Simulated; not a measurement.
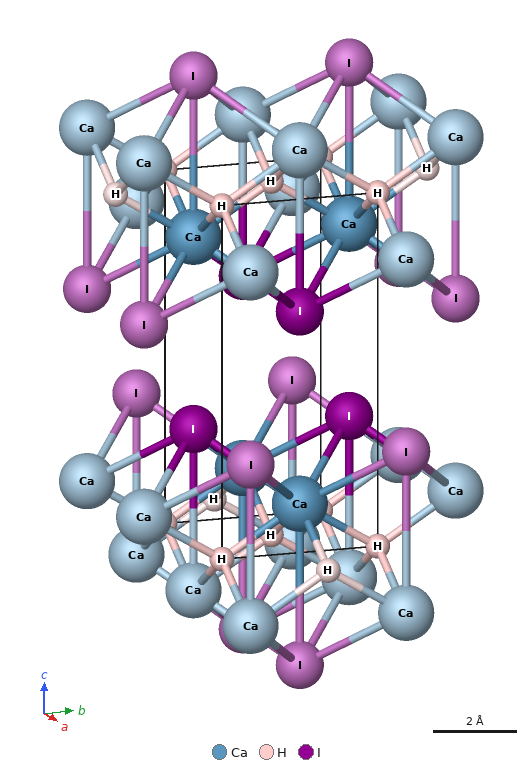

A ball-and-stick picture of a crystal structure, seen slightly off an axis. The wireframe shows the conventional unit cell. Bonded neighbours in the next cells are drawn too, in fainter colours.

CaHI, PbFCl type, space group P4/nmm (No. 129), a = 4.002 Å, b = 4.002 Å, c = 8.764 Å, α = 90.00°, β = 90.00°, γ = 90.00°. The cell started as a structure as deposited in the Crystallography Open Database. Earlier steps of the study, as a rule a relaxation of our own, may have changed the cell and positions, so they can lie some per cent off the listed ones. It was run through an electronic-structure code as a DFT input.

This one geometry was computed with an electronic-structure code (DFT, plane waves, PAW) at six levels of theory: PBE0, PBE, PBE with spin-orbit coupling, HSE06, dielectric-dependent PBE0 (fraction 1/eps_inf of PBE) and r2SCAN.

How does the band gap change with the level of theory?

PBE with spin-orbit coupling: a gap of 2.96 eV, indirect; PBE: a gap of 3.16 eV, indirect; r2SCAN: a gap of 3.66 eV, indirect; HSE06: a gap of 4.11 eV, indirect; dielectric-dependent PBE0 (fraction 1/eps_inf of PBE): a gap of 4.61 eV, indirect; PBE0: a gap of 4.81 eV, indirect.

Collect the results in a table.

| level | cutoff (eV) | k-mesh of the run's cell | gap (eV) | pressure (GPa) |
| --- | --- | --- | --- | --- |
| PBE0 | 420 | 4×4×2 | 4.81 | 0.8 |
| PBE | 420 | 6×6×4 | 3.16 | 1.0 |
| PBE with spin-orbit coupling | 420 | 6×6×4 | 2.96 | 1.0 |
| HSE06 | 420 | 4×4×2 | 4.11 | 0.8 |
| dielectric-dependent PBE0 (fraction 1/eps_inf of PBE) | 420 | 4×4×2 | 4.61 | 0.8 |
| r2SCAN | 500 | 6×6×4 | 3.66 | 0.7 |

Gaps are taken on the k-mesh or band path of each run.

Run times: 6 timed runs behind this (inputs of 6 atoms) needed 7.4 s to 1.8 min of wall time each (median 55 s), on 2 threads of AMD EPYC 7R13 (Zen 3), plus one NVIDIA H100 GPU for 4 of the runs. Among them: PBE band structure, 7.4 s on 2 threads; r2SCAN single point, 7.9 s on 2 threads; PBE0 single point, 74 s on one NVIDIA H100 GPU, with 2 threads; HSE06 single point, 76 s on one NVIDIA H100 GPU, with 2 threads. Each time covers all that its run computed. The hosts were shared with other jobs. The program was a development build.
